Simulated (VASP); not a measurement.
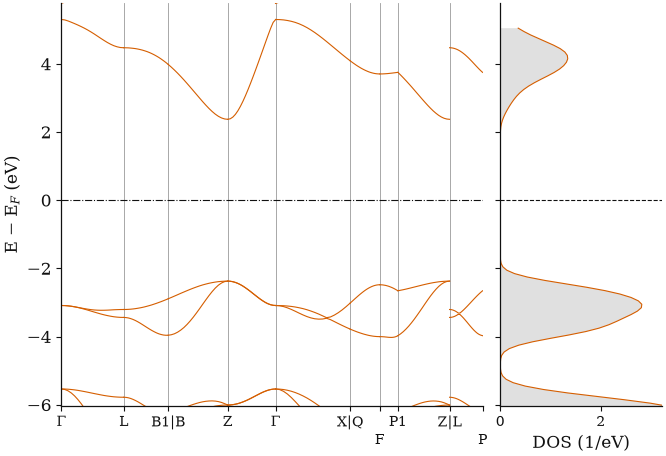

Band structure and density of states. Energies are counted from the Fermi level, put mid-gap where there is a gap. The DOS curve is built from the levels of the k mesh with Gaussians 0.55 eV wide, which also blur the band edges; ripples of that width can come from the mesh.

What lattice type does the k path imply?

A rhombohedral lattice: the path Γ–L–B1|B–Z–Γ–X|Q–F–P1–Z|L–P runs through the special points of its Brillouin zone.

Input of the run:

POSCAR:
```
MgO2
1.0
    1.6047610160      0.9265092046      3.4939788749
   -1.6047610160      0.9265092046      3.4939788749
    0.0000000000     -1.8530184092      3.4939788749
Mg O
1 2
Direct
    0.0000000000      0.0000000000      0.0000000000
    0.5712140000      0.5712140000      0.5712140000
    0.4287860000      0.4287860000      0.4287860000
```

INCAR.step1:
```
SYSTEM = MgO2
ALGO = Normal ; EDIFF = 1E-5
ENCUT = 520 ; GGA = PE
ISIF = 2 ; ISMEAR = 0
LASPH = .TRUE. ; LCHARG = .FALSE.
LREAL = .FALSE. ; LWAVE = .TRUE.
NBANDS = 14 ; NELM = 80
PREC = Accurate ; SIGMA = 0.02
```

INCAR.step2:
```
SYSTEM = MgO2
ALGO = Normal ; EDIFF = 1E-6
ENCUT = 520 ; ISIF = 2
ISMEAR = 0 ; ISTART = 1
LASPH = .TRUE. ; LCHARG = .FALSE.
LREAL = .FALSE. ; LWAVE = .FALSE.
METAGGA = MBJ ; NBANDS = 14
NELM = 80 ; PREC = Accurate
SIGMA = 0.02
```

KPOINTS:
```
k-points
0
G
  10 10 10
  0 0 0
```

KPOINTS_OPT:
```
path GLB1,BZGX,QFP1Z,LP
20
line-mode
reciprocal
 0.0000000000  0.0000000000  0.0000000000  G
 0.5000000000  0.0000000000  0.0000000000  L

 0.5000000000  0.0000000000  0.0000000000  L
 0.5000000000  0.2135445148 -0.2135445148  B1

 0.7864554852  0.5000000000  0.2135445148  B
 0.5000000000  0.5000000000  0.5000000000  Z

 0.5000000000  0.5000000000  0.5000000000  Z
 0.0000000000  0.0000000000  0.0000000000  G

 0.0000000000  0.0000000000  0.0000000000  G
 0.3567722574  0.0000000000 -0.3567722574  X

 0.6432277426  0.3567722574  0.0000000000  Q
 0.5000000000  0.5000000000  0.0000000000  F

 0.5000000000  0.5000000000  0.0000000000  F
 0.6432277426  0.6432277426  0.2135445148  P1

 0.6432277426  0.6432277426  0.2135445148  P1
 0.5000000000  0.5000000000  0.5000000000  Z

 0.5000000000  0.0000000000  0.0000000000  L
 0.7864554852  0.3567722574  0.3567722574  P
```

System: MgO2, space group R-3m, 3 atoms in the primitive cell.

VASP 6.6.1; TB-mBJ, VASP PAW PBE potentials, release 64 (Mg, O), no spin polarisation, no spin-orbit coupling, 10×10×10 k mesh, 520 eV cutoff.

Is there a gap? Give its size, its kind and where the band edges lie.

An insulator. The gap along this path is 4.75 eV and direct: both edges lie at Z.

The PAW data sets were made with another functional. This is a model potential built to give gaps, with no total energy. The cell comes from a database of computed structures, and whether it is the stable form of this composition wasn't checked. In reduced coordinates of the cell that was run, L is (0.5, 0, 0), B1 is (0.5, 0.214, −0.214), B is (0.786, 0.5, 0.214), Z is (0.5, 0.5, 0.5), X is (0.357, 0, −0.357), Q is (0.643, 0.357, 0), F is (0.5, 0.5, 0), P1 is (0.643, 0.643, 0.214) and P is (0.786, 0.357, 0.357).

The TB-mBJ band structure behind this (3 atoms in its input) took 3.2 min of wall time on one MPI rank of Intel Xeon 6975P-C (Granite Rapids). Command: `mpirun -np 1 vasp_std > vasp.out`. The host was shared with other jobs.
